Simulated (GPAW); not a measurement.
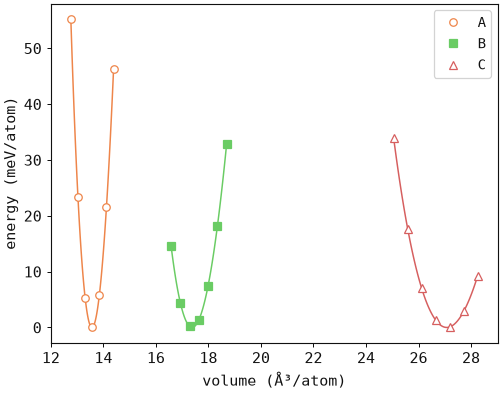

The picture above shows the energy against volume, with one curve for each element, for Ru, Sb and Ti (all in space group P6_3/mmc (No. 194)). The labels are replaced by letters.

How it was computed, with GPAW 26.7.0: PAW DFT in plane waves, on a grid or in atomic orbitals, no spin polarisation; energies at scaled volumes of the given cell, shape and fractions fixed, counted from the fit's minimum, third-order Birch-Murnaghan fit. Level: r2SCAN.

- occupations: Fermi–Dirac
- smearing width: 0.05 eV
- potentials: GPAW PAW data sets (gpaw data 1.2.1)
- wave cutoff: 600 eV

### Which letter stands for which compound?

A: Ru; B: Ti; C: Sb.

Caveats: the fit and the printed pressures may not fully agree, or the minimum may lie near the end of the range; the atomic fractions, and in a volume scan the shape, are frozen while scaling, which makes layered, chain and framework solids too stiff.

Timing: 3 timed runs behind this (r2SCAN equation of state; inputs of 2 atoms) took 65 s to 2.3 min of wall time each, on 4 MPI ranks of various Arm Neoverse and Intel Xeon processors. The hosts were shared with other jobs.
